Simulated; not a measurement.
Take the following structure.

```cif
data_structure
_symmetry_space_group_name_H-M 'P 1'
_symmetry_Int_Tables_number 1
_cell_length_a 3.0932
_cell_length_b 3.0932
_cell_length_c 6.2724
_cell_angle_alpha 90.000
_cell_angle_beta 90.000
_cell_angle_gamma 120.000
_cell_volume 51.97
loop_
_atom_site_label
_atom_site_type_symbol
_atom_site_fract_x
_atom_site_fract_y
_atom_site_fract_z
_atom_site_occupancy
Mo1 Mo 0.00000 0.00000 0.00000 1
S1 S 0.33333 0.66667 0.25052 1
S2 S 0.33333 0.66667 0.74948 1
```

### Summarise the structure in words.

The stoichiometry is MoS₂. Space group: P-6m2 (No. 187). Lattice: primitive hexagonal. Atoms per cell: 3 (1 Mo, 2 S). The polyhedra are MoS6 trigonal prisms; they share edges. Each Mo has six S in a trigonal prismatic arrangement at 2.38 Å. The coordination shell of S holds three Mo in a trigonal pyramidal arrangement at 2.38 Å. Some metal-metal contacts may not be counted. The contacts within bonding distance build MoS2 layers parallel to (001).

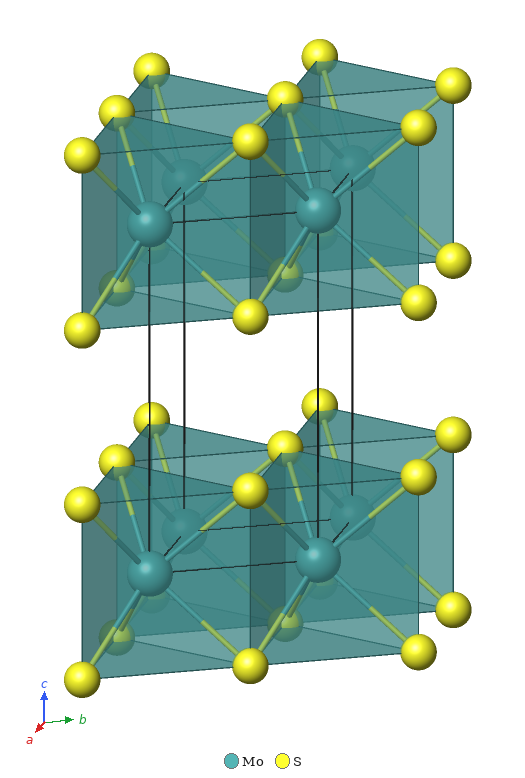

The structure above is drawn in polyhedral style and viewed slightly off an axis. The conventional unit cell is outlined; an atom on or near a face, edge or corner is repeated at each equivalent position. Some atoms of the next cells are drawn as well. Colours: molybdenum teal, sulfur yellow.

Origin of the cell: a structure listed in the Materials Project. It was relaxed at fixed volume with the program, DFT PBE+D3(BJ), scalar-relativistic, plane waves, PAW.

At this level of theory the cell isn't at rest (compressed, at 6 GPa), so its distances can differ from those at equilibrium, the more so the softer the solid.

Run time: the PBE+D3(BJ) fixed-volume relaxation behind this (3 atoms in its input) took 25 s on one thread of Intel Xeon Platinum 8259CL (Skylake/Cascade Lake), with a peak memory of 0.44 GiB. The command was `dft run input.yaml --threads 1 --pin off --max-ram 2560MiB --backend cpu --events-out ev --progress --plain --runs-dir out`. The host was shared, and the program was a development build.
